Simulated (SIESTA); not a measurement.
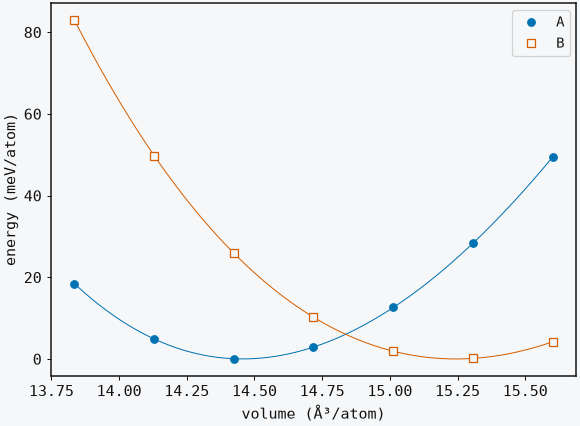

The figure compares two calculations of the energy against volume, each curve from its own zero. The first is for RuS₂, space group Pa-3 (No. 205).

The cell holds 12 atoms.

How it was computed, with SIESTA 5.4.2: DFT in numerical atomic orbitals with pseudopotentials, no spin polarisation; energies at scaled volumes of the given cell, shape and fractions fixed, counted from the fit's minimum, third-order Birch-Murnaghan fit. Level: LDA.

- k mesh: 4×4×4
- occupations: Fermi–Dirac
- smearing width: 0.05 eV
- potentials: PseudoDojo 0.4 standard, converted to PSML, two zetas on semicore shells
- program settings: basis DZP, mesh cutoff 800 Ry

In the second, the level changes from LDA to PBE. The second calculation uses k mesh 5×5×5.

Which of A and B is the second calculation, and what did the change do?

Answer. B. The equilibrium volume rises from 14.46 to 15.24 Å³/atom (+5.4 %) and the bulk modulus falls from 203 to 168 GPa (−17 %). As usual, the local density approximation binds more tightly than this gradient-corrected functional.

For both, limits of the calculation: mulliken charges mean little with such far-reaching orbitals; the atomic fractions, and in a volume scan the shape, are frozen while scaling, which makes layered, chain and framework solids too stiff.

V0 and the bulk modulus come from third-order Birch–Murnaghan fits.

Wall-clock times with 12 atoms in the input: LDA single point (7 runs), 3.4 to 3.9 min each; PBE single point (7 runs), 3.8 to 4.2 min each; LDA equation of state, 25 min; PBE equation of state, 28 min. They ran on one thread of Arm Neoverse V1. This isn't a like-for-like benchmark. The hosts were shared with other jobs.
